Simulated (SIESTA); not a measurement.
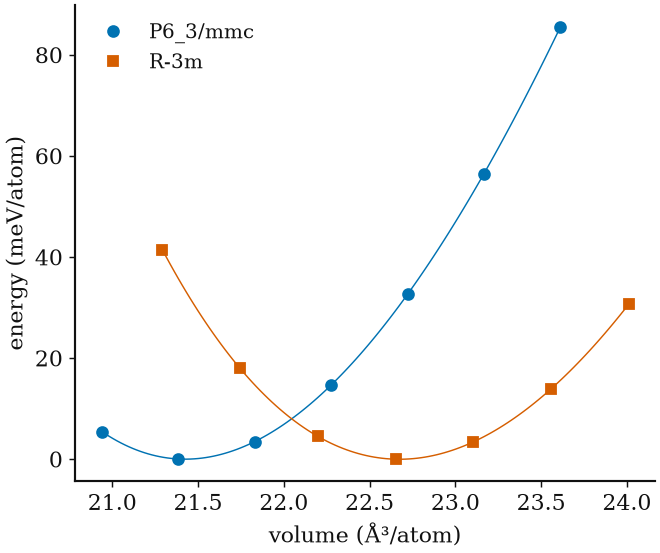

The figure shows the energy against volume, with one curve for each structure, for TePt. Each energy curve has its own zero, so the curves don't rank the structures.

Calculation (SIESTA 5.4.2): DFT in numerical atomic orbitals with pseudopotentials, no spin polarisation; energies at scaled volumes of the given cell, shape and fractions fixed, counted from the fit's minimum, third-order Birch-Murnaghan fit. Level: LDA.

- occupations: Fermi–Dirac
- smearing width: 0.05 eV
- potentials: PseudoDojo 0.4 standard, converted to PSML, two zetas on semicore shells

Settings that differ: P6_3/mmc: k mesh 7×7×5; R-3m: k mesh 8×8×8.

Give the values behind the plot as a table.

P6_3/mmc:
```
volume (Å³/atom)  energy (meV/atom)
           20.94               5.46
           21.38               0.03
           21.83               3.47
           22.28              14.68
           22.72              32.64
           23.17              56.49
           23.61              85.55
```

R-3m:
```
volume (Å³/atom)  energy (meV/atom)
           21.29              41.44
           21.75              17.96
           22.20               4.54
           22.65               0.01
           23.10               3.42
           23.56              13.90
           24.01              30.65
```

Caveats: mulliken charges of long orbitals; short basis over semicore shells; spin-orbit coupling left out, heavy elements; shape and atomic fractions are frozen while scaling, which makes layered, chain and framework solids too stiff.

Wall time of the runs with 4 atoms in the input, where recorded: LDA single point (6 runs), 2.8 to 3.4 min each; LDA equation of state (2 runs), 7.4 to 22 min each. They ran on one thread of Arm Neoverse V1 or Intel Xeon 6975P-C (Granite Rapids). Each time covers all that its run computed. The hosts were shared with other jobs.
